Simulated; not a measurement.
System: ZrPbO$_{3}$, space group Cmmm (No. 65), 5 atoms in the primitive cell.

```cif
data_structure
_symmetry_space_group_name_H-M 'P 1'
_symmetry_Int_Tables_number 1
_cell_length_a 4.2098
_cell_length_b 4.2098
_cell_length_c 4.2089
_cell_angle_alpha 90.000
_cell_angle_beta 90.000
_cell_angle_gamma 87.708
_cell_volume 74.53
loop_
_atom_site_label
_atom_site_type_symbol
_atom_site_fract_x
_atom_site_fract_y
_atom_site_fract_z
_atom_site_occupancy
Pb1 Pb 0.50000 0.50000 0.50000 1
Zr1 Zr 0.00000 0.00000 0.00000 1
O1 O 0.00000 0.50000 0.00000 1
O2 O 0.00000 0.00000 0.50000 1
O3 O 0.50000 0.00000 0.00000 1
```

Level of theory: PBEsol, built-in PAW, no spin polarisation, no spin-orbit coupling, 5×5×5 k mesh, 420 eV cutoff, Fermi-Dirac smearing of 0.05 eV.

Predict the main features of the band structure. The path is Γ–X–S–R–A–Z–Γ–Y–X1–A1–T–Y|Z–T.

A semiconductor. The gap along this path is 2.10 eV and indirect, from the valence-band top at Y to the conduction-band bottom at Z; the smallest direct gap is 2.27 eV, at Z. At S the lowest conduction band lies only 0.07 eV higher. At X the top valence band lies only 0.01 eV lower. The top valence level at Y is a single band, not degenerate (spin aside). The top valence band spans 0.7 eV and the lowest conduction band 3.1 eV. The direct gaps are 4.04 eV at Y, 5.22 eV at A and 4.05 eV at X.

Spin-orbit coupling is left out, which matters for Pb. The PAW data sets were made with another functional. The cell is under a strain of +4 % (shear). The cell is at −7 GPa in this functional. The cell is a database's computed one. In reduced coordinates of the cell that was run, X is (0.481, −0.481, 0), S is (0, −0.5, 0), R is (0, −0.5, −0.5), A is (0.481, −0.481, −0.5), Z is (0, 0, −0.5), Y is (−0.5, −0.5, 0), X1 is (−0.481, −0.519, 0), A1 is (−0.481, −0.519, −0.5) and T is (−0.5, −0.5, −0.5).

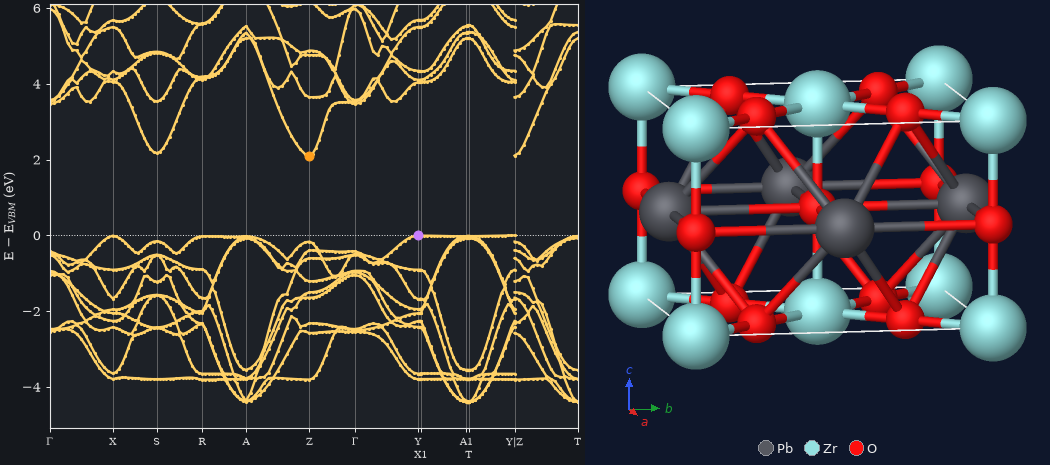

Band structure, beside the structure. Energies are counted from the top of the valence band.

Run time: the PBEsol band structure behind this (5 atoms in its input) needed 6.4 s of wall time on 2 threads of Arm Neoverse V2, with a peak memory of 0.46 GiB. The command was `dft run input.yaml --threads 2 --pin off --max-ram 5632MiB --backend cpu --events-out ev --progress --plain --runs-dir out`. The host was shared with other jobs. The program was a development build.
